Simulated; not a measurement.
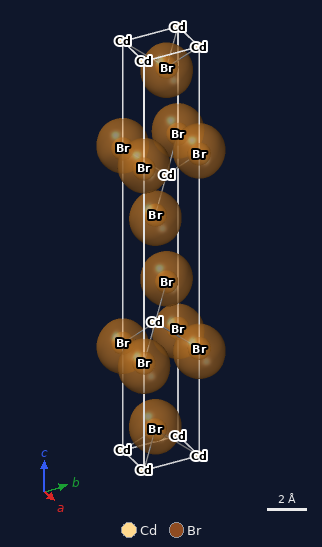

The picture shows: CdBr₂. Isosurface of the ELF at 0.65 (orange), seen slightly off an axis. Core shells and regions of very low density are left out. Sticks mark near contacts.

Space group R-3m.

Theory: DFT PBE, scalar-relativistic, plane waves, PAW.

In a PAW calculation such maps are meaningful between the atoms, not at the nuclei.

The calculation's input:

```
crystal:
  lattice:
    - [2.000366243, 1.1549119889, 6.2993834782]
    - [-2.000366243, 1.1549119889, 6.2993834782]
    - [0.0, -2.3098239778, 6.2993834782]
  atoms:
    - { symbol: Cd, position: [0.0, 0.0, 0.0] }
    - { symbol: Br, position: [0.2500180815, 0.2500180815, 0.2500180815] }
    - { symbol: Br, position: [0.7499819185, 0.7499819185, 0.7499819185] }
basis:
  ecutwfc: 420
kpoints:
  mp_grid: { grid: [9, 9, 9] }
hamiltonian:
  xc: pbe
scf:
  occupations: { method: gaussian, width: 0.02 }
output:
  forces: true
  stress: true
  eigenvalues: true
  write_density: true
  write_potential: true
  elf: true
  volumetric_format: npy
relax:
  adjacent_minimum: "off"
  f_tol: 0.005
  max_steps: 50
  cell: { stress_tol: 0.05 }
```

Command:

```sh
dft run input.yaml --threads 2 --pin off --max-ram 5120MiB --backend cpu --events-out ev --progress --plain --runs-dir out
```

Below, planes, directions and counts refer to the conventional cell (a = 4.07 Å, b = 4.07 Å, c = 21.81 Å, α = 90.00°, β = 90.00°, γ = 120.00°).

The fields are those of the relaxed geometry.

Question: What do the ELF domains correspond to?

Answer: At this value the surface marks out six regions wrapped around Br (the valence shell of each), counted in one cell of 9 atoms. Regions shared between cells count once. Profiles from the grid: Cd–Br (2.82 Å): the ELF is about 0.30 at the midpoint and 0.10 at its lowest between the atoms: no shared electron pair shows on this line.

Question: Does the calculation make it a metal, or give it a gap?

Answer: It is gapped, with a Kohn–Sham gap of 3.0 eV on the k-point mesh, an upper bound to the gap of this method.

Time and hardware: the PBE cell relaxation behind this (3 atoms in its input) took 1.7 min on 2 threads (processor not recorded). The program was a development build.
